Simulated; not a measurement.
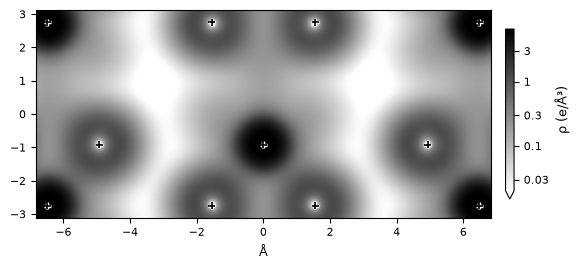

The valence pseudo-density on a plane through atoms (crosses mark nuclei in the plane).

Level of theory: DFT r2SCAN, scalar-relativistic, plane waves, PAW.

Candidates:
A. MnPt3, a = 3.96 Å, b = 3.96 Å, c = 3.96 Å, α = 90.00°, β = 90.00°, γ = 90.00°. Space group Pm-3m; started from the MnPt3 prototype; changed on purpose from its base cell (volume × 1.040); computed pressure about −8 GPa in this cell; spin-polarised.
B. ZrO2, a = 3.63 Å, b = 3.63 Å, c = 5.34 Å, α = 90.00°, β = 90.00°, γ = 90.00°. Space group P4₂/nmc; started from the ZrO2 prototype; changed on purpose from its base cell (volume × 1.040); computed pressure about −6 GPa in this cell.
C. MoS2, a = 3.18 Å, b = 3.18 Å, c = 12.96 Å, α = 90.00°, β = 90.00°, γ = 120.00°. Space group P6₃/mmc; started from the MoS2 prototype; the program warned that a starting moment wasn't kept; spin-polarised, but the moments vanished.

Question: Which system is this?

Answer: Candidate C: MoS2 on the (110) plane of the conventional cell, which holds Mo and S. Mo–S (2.41 Å): the density is about 0.61 e/Å³ at the midpoint.

Wall time of the runs: r2SCAN fixed-volume relaxation (6 atoms), 15 s; r2SCAN single point (2 runs, 4 to 6 atoms), 12 to 47 s each. They ran on 4 threads of Arm Neoverse V1 or Arm Neoverse V2. Each time covers all that its run computed. The hosts were shared, and the program was a development build.
